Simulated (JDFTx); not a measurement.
## TlBr: band-structure run

System: TlBr (2 atoms in the cell).
Method: Kohn-Sham DFT of a periodic cell, LDA, SG15-PBE-1.2, no spin polarisation (JDFTx 1.7.0 (patched build)).

The structure derives from an entry of the Crystallography Open Database.

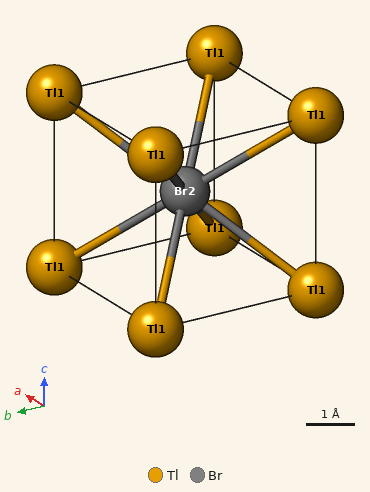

The input geometry (ball-and-stick view of the cell of the calculation, seen at an oblique angle; atoms are numbered from 1 in the order of the input). An atom can appear more than once, as a periodic image.

**Summary**

```csv
quantity,value
outcome,converged
space group (tolerance 0.01 Å),Pm-3m (221)
electrons treated,20
gap on the band path,1.36 eV
hardware,"1 thread of Arm Neoverse V2, 112 GiB of memory available, shared host"
wall time,81 s
peak memory,0.12 GiB
```

**Remarks**

The settings depart from the standard set-up of this series, which can bear on the numbers. Notes on the run: WARNING: this pseudopotential is for another kind of functional than that of the calculation, 'lda-PW'. Points of doubt noted for this run: coarse mesh. Spin–orbit coupling is left out, which matters for Tl.

**Input file**
```
include TlBr.lattice
coords-type Lattice
include TlBr.ionpos

ion-species pseudo/Tl.upf
ion-species pseudo/Br.upf
elec-cutoff 40 320
elec-ex-corr lda-PW
elec-smearing Fermi 0.0018374661
elec-n-bands 16
electronic-minimize nIterations 30 energyDiffThreshold 1e-06
davidson-band-ratio 1.3
forces-output-coords Cartesian
include path.kpoints
symmetries none
fix-electron-density run.$VAR

dump-name bands.$VAR
dump End Ecomponents EigStats BandEigs Kpoints Forces
```

**File TlBr.lattice**
```
lattice \
    7.5211099760     0.0000000000     0.0000000000 \
    0.0000000000     7.5211099760     0.0000000000 \
    0.0000000000     0.0000000000     7.5211099760
```

**File TlBr.ionpos**
```
ion Tl     0.0000000000     0.0000000000     0.0000000000 1
ion Br     0.5000000000     0.5000000000     0.5000000000 1
```

**File path.kpoints**
```
kpoint +0.0000000000 +0.0000000000 +0.0000000000 0.020000000000
kpoint +0.0000000000 +0.0833333333 +0.0000000000 0.020000000000
kpoint +0.0000000000 +0.1666666667 +0.0000000000 0.020000000000
kpoint +0.0000000000 +0.2500000000 +0.0000000000 0.020000000000
kpoint +0.0000000000 +0.3333333333 +0.0000000000 0.020000000000
kpoint +0.0000000000 +0.4166666667 +0.0000000000 0.020000000000
kpoint +0.0000000000 +0.5000000000 +0.0000000000 0.020000000000
kpoint +0.0833333333 +0.5000000000 +0.0000000000 0.020000000000
kpoint +0.1666666667 +0.5000000000 +0.0000000000 0.020000000000
kpoint +0.2500000000 +0.5000000000 +0.0000000000 0.020000000000
kpoint +0.3333333333 +0.5000000000 +0.0000000000 0.020000000000
kpoint +0.4166666667 +0.5000000000 +0.0000000000 0.020000000000
kpoint +0.5000000000 +0.5000000000 +0.0000000000 0.020000000000
kpoint +0.4444444444 +0.4444444444 +0.0000000000 0.020000000000
kpoint +0.3888888889 +0.3888888889 +0.0000000000 0.020000000000
kpoint +0.3333333333 +0.3333333333 +0.0000000000 0.020000000000
kpoint +0.2777777778 +0.2777777778 +0.0000000000 0.020000000000
kpoint +0.2222222222 +0.2222222222 +0.0000000000 0.020000000000
kpoint +0.1666666667 +0.1666666667 +0.0000000000 0.020000000000
kpoint +0.1111111111 +0.1111111111 +0.0000000000 0.020000000000
kpoint +0.0555555556 +0.0555555556 +0.0000000000 0.020000000000
kpoint +0.0000000000 +0.0000000000 +0.0000000000 0.020000000000
kpoint +0.0454545455 +0.0454545455 +0.0454545455 0.020000000000
kpoint +0.0909090909 +0.0909090909 +0.0909090909 0.020000000000
kpoint +0.1363636364 +0.1363636364 +0.1363636364 0.020000000000
kpoint +0.1818181818 +0.1818181818 +0.1818181818 0.020000000000
kpoint +0.2272727273 +0.2272727273 +0.2272727273 0.020000000000
kpoint +0.2727272727 +0.2727272727 +0.2727272727 0.020000000000
kpoint +0.3181818182 +0.3181818182 +0.3181818182 0.020000000000
kpoint +0.3636363636 +0.3636363636 +0.3636363636 0.020000000000
kpoint +0.4090909091 +0.4090909091 +0.4090909091 0.020000000000
kpoint +0.4545454545 +0.4545454545 +0.4545454545 0.020000000000
kpoint +0.5000000000 +0.5000000000 +0.5000000000 0.020000000000
kpoint +0.4500000000 +0.5000000000 +0.4500000000 0.020000000000
kpoint +0.4000000000 +0.5000000000 +0.4000000000 0.020000000000
kpoint +0.3500000000 +0.5000000000 +0.3500000000 0.020000000000
kpoint +0.3000000000 +0.5000000000 +0.3000000000 0.020000000000
kpoint +0.2500000000 +0.5000000000 +0.2500000000 0.020000000000
kpoint +0.2000000000 +0.5000000000 +0.2000000000 0.020000000000
kpoint +0.1500000000 +0.5000000000 +0.1500000000 0.020000000000
kpoint +0.1000000000 +0.5000000000 +0.1000000000 0.020000000000
kpoint +0.0500000000 +0.5000000000 +0.0500000000 0.020000000000
kpoint +0.0000000000 +0.5000000000 +0.0000000000 0.020000000000
kpoint +0.5000000000 +0.5000000000 +0.0000000000 0.020000000000
kpoint +0.5000000000 +0.5000000000 +0.0833333333 0.020000000000
kpoint +0.5000000000 +0.5000000000 +0.1666666667 0.020000000000
kpoint +0.5000000000 +0.5000000000 +0.2500000000 0.020000000000
kpoint +0.5000000000 +0.5000000000 +0.3333333333 0.020000000000
kpoint +0.5000000000 +0.5000000000 +0.4166666667 0.020000000000
kpoint +0.5000000000 +0.5000000000 +0.5000000000 0.020000000000
```

Run as:
```bash
jdftx -c 1 -i bands.in -o bands.out
```

**What the program printed**
```
*************** JDFTx 1.7.0 (patched build) ***************

Input parsed successfully to the following command list (including defaults):
[... the input with its defaults ...]

---------- Initializing the Grid ----------
R =
[      7.52111            0            0  ]
[            0      7.52111            0  ]
[            0            0      7.52111  ]
unit cell volume = 425.447
G =
[   0.835407          0          0  ]
[          0   0.835407          0  ]
[          0          0   0.835407  ]
Minimum fftbox size, Smin = [  64  64  64  ]
Chosen fftbox size, S = [  64  64  64  ]

---------- Initializing tighter grid for wavefunction operations ----------
R =
[      7.52111            0            0  ]
[            0      7.52111            0  ]
[            0            0      7.52111  ]
unit cell volume = 425.447
G =
[   0.835407          0          0  ]
[          0   0.835407          0  ]
[          0          0   0.835407  ]
Minimum fftbox size, Smin = [  44  44  44  ]
Chosen fftbox size, S = [  48  48  48  ]

---------- Exchange Correlation functional ----------
Initalized Slater LDA exchange.
Initalized Perdew-Wang LDA correlation.

---------- Setting up pseudopotentials ----------
Width of ionic core gaussian charges (only for fluid interactions / plotting) set to 0

Reading pseudopotential file 'pseudo/Tl.upf':
  'Tl' pseudopotential, 'PBE' functional
  WARNING: this pseudopotential is for another kind of functional than that of the calculation, 'lda-PW'.
  Generated using ONCVPSP code by D. R. Hamann
  13 valence electrons, 0 orbitals, 8 projectors, 602 radial grid points, with lMax = 3
  Core radius for overlap checks: 2.78 bohrs.

Reading pseudopotential file 'pseudo/Br.upf':
  'Br' pseudopotential, 'PBE' functional
  WARNING: this pseudopotential is for another kind of functional than that of the calculation, 'lda-PW'.
  Generated using ONCVPSP code by D. R. Hamann
  7 valence electrons, 0 orbitals, 6 projectors, 602 radial grid points, with lMax = 2
  Core radius for overlap checks: 2.33 bohrs.

Initialized 2 species with 2 total atoms.

Folded 50 k-points by 1x1x1 to 50 k-points.

---------- Setting up k-points, bands, fillings ----------
No reducable k-points.
Computing the number of bands and number of electrons
Calculating initial fillings.
nElectrons:  20.000000   nBands: 16   nStates: 50

----- Setting up reduced wavefunction bases (one per k-point) -----
average nbasis = 5136.580 , ideal nbasis = 5140.789

---------- Setting up ewald sum ----------
Optimum gaussian width for ewald sums = 2.673132 bohr.
Real space sum over 1331 unit cells with max indices [  5  5  5  ]
Reciprocal space sum over 2197 terms with max indices [  6  6  6  ]

---------- Allocating electronic variables ----------
Reading n from file 'run.n' ... done
Initializing wave functions:  (No orbitals for LCAO)  bandwidth-limited random numbers

----------- Band structure minimization -------------
Minimization will be done independently for each quantum number.

---- Minimization of quantum number:     0  [ +0.0000000 +0.0000000 +0.0000000 ]  0.040000000 ----
BandDavidson: Iter:   0  Eband: +0.326287775050521
BandDavidson: Iter:   1  Eband: +0.208306301842152  dEband: -1.179815e-01
BandDavidson: Iter:   2  Eband: +0.134951162839300  dEband: -7.335514e-02
BandDavidson: Iter:   3  Eband: +0.105463289507495  dEband: -2.948787e-02
[... 965 lines of inner loops ...]
BandDavidson: Iter:  15  Eband: +0.089062749623085  dEband: -1.218367e-06
BandDavidson: Iter:  16  Eband: +0.089062059764161  dEband: -6.898589e-07
BandDavidson: Converged (dEband<1.000000e-06)
	FillingsUpdate:  mu: +0.232102423  nElectrons: 20.000000

Dumping 'bands.eigStats' ...
	eMin: -0.293800 at state 21 ( [ +0.000000 +0.000000 +0.000000 ] spin 0 )
	HOMO: +0.207041 at state 42 ( [ +0.000000 +0.500000 +0.000000 ] spin 0 )
	mu  : +0.232102
	LUMO: +0.257026 at state 42 ( [ +0.000000 +0.500000 +0.000000 ] spin 0 )
	eMax: +0.679665 at state 6 ( [ +0.000000 +0.500000 +0.000000 ] spin 0 )
	HOMO-LUMO gap: +0.049985
	Optical gap  : +0.049985 at state 42 ( [ +0.000000 +0.500000 +0.000000 ] spin 0 )
Done!
```
